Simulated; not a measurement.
## Single-point calculation, with input and output: GaN (part 1 of 3)

The run: single-point calculation of GaN (slab, 12 atoms in the cell). Method and program: DFT PBEsol, scalar-relativistic, plane waves, PAW, no spin polarisation.

The structure derives from an entry of the Crystallography Open Database. It belongs to a series of runs on one base structure; here: field: 0.6. Figures and captions count atoms from 1; the log counts them from 0 in places.

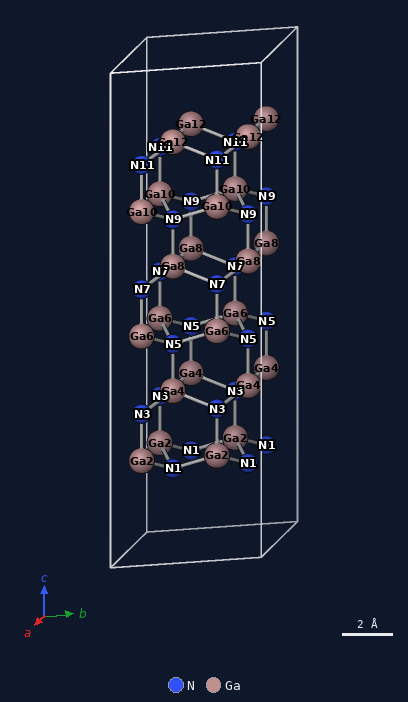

**Figure 1.** The structure as given in the input (ball-and-stick view of the 2 × 2 repeat of the cell, with the vacuum cut short, seen slightly off an axis; atoms are numbered from 1 in the order of the input).

## Input
```yaml
crystal:
  lattice:
    - [3.1825784921, 0.0, 0.0]
    - [-1.5912892461, 2.7561938237, 0.0]
    - [0.0, 0.0, 28.6033856423]
  atoms:
    - { symbol: "N", position: [0.3333333333, 0.6666666667, 0.2622067224] }
    - { symbol: Ga, position: [0.6666666667, 0.3333333333, 0.2845754192] }
    - { symbol: "N", position: [0.6666666667, 0.3333333333, 0.3528502941] }
    - { symbol: Ga, position: [0.3333333333, 0.6666666667, 0.3752189909] }
    - { symbol: "N", position: [0.3333333333, 0.6666666667, 0.4434938658] }
    - { symbol: Ga, position: [0.6666666667, 0.3333333333, 0.4658625625] }
    - { symbol: "N", position: [0.6666666667, 0.3333333333, 0.5341374375] }
    - { symbol: Ga, position: [0.3333333333, 0.6666666667, 0.5565061342] }
    - { symbol: "N", position: [0.3333333333, 0.6666666667, 0.6247810091] }
    - { symbol: Ga, position: [0.6666666667, 0.3333333333, 0.6471497059] }
    - { symbol: "N", position: [0.6666666667, 0.3333333333, 0.7154245808] }
    - { symbol: Ga, position: [0.3333333333, 0.6666666667, 0.7377932776] }
basis:
  ecutwfc: 420
kpoints:
  mp_grid: { grid: [9, 9, 1] }
hamiltonian:
  xc: pbesol
scf:
  occupations: { method: gaussian, width: 0.05 }
  max_iter: 79
output:
  forces: true
  stress: true
  eigenvalues: true
efield:
  axis: 3
  dipole_correction: true
  ramp_width: 0.04
  amplitude: 0.6
```

Run on 1 thread of Arm Neoverse V1, 24 GiB of memory available, shared host.

Launched with:
```bash
dft run input.yaml --threads 1 --pin off --max-ram 2560MiB --backend cpu --events-out ev --progress --plain --runs-dir out
```

## The program's output
```
Engine: dft, aarch64-unknown-linux-gnu
Pseudopotentials: kind: paw
Pseudopotential: N, paw, valence charge 5, recommended cutoff 420 eV (normal), N.paw
Pseudopotential: Ga, paw, valence charge 13, recommended cutoff 420 eV (normal), Ga.paw
Functional definition: PBEsol
  exchange = pbesol_x
  correlation = pbesol_c
Crystal: 12 atoms, lattice volume = 250.903 Å³
Basis set: ecut = 420 eV, 4943 PW (Γ), exchange–correlation on 48×48×384 points (8 copies of the dense FFT grid, shifted against one another)
Bands: 66, of which v1, the nominal top of the filled ones, is band 54 counted from 1 (53 counted from 0)
Symmetry: 6 space group operations
Space group: P3m1 (ITA 156), of the structure as read, at distance tolerance 6.3e-5 Å
k-points: 12 of 81 (time reversal used)
Non-local potential: N, projectors of the file, l = 0: 2, l = 1: 2, l = 2: 1
Non-local potential: Ga, projectors of the file, l = 0: 2, l = 1: 2, l = 2: 3, l = 3: 1
PAW form: soft (Blöchl's): semilocal exchange-correlation on the pseudo side does not see the compensation charge
PAW frozen core: N, regenerated for the run's functional, and the local potential with it (the file was generated under x = pbe(κ = 0.804, μ = 0.2195149727645171), c = pbe(β = 0.06672455060314922))
PAW frozen core: Ga, regenerated for the run's functional, and the local potential with it (the file was generated under x = pbe(κ = 0.804, μ = 0.2195149727645171), c = pbe(β = 0.06672455060314922))
PAW one-centre angular grid: N, 110 points (default); XC on 64 Gauss nodes
PAW one-centre angular grid: Ga, 590 points (default); XC on 64 Gauss nodes
Initial density: superposition of atomic densities (neutral atoms: chi_scale 0, normalization atom, screened)
Initial wavefunctions: pseudopotential atomic-orbital guess
Functional: x = pbesol(κ = 0.804, μ = 0.12345679012345678), c = pbesol(β = 0.046)
```

Cost: the PBEsol single point behind this (12 atoms in its input) took 88 s on one thread of Arm Neoverse V1. The machine was shared, so the time is rough. The program was a development build.
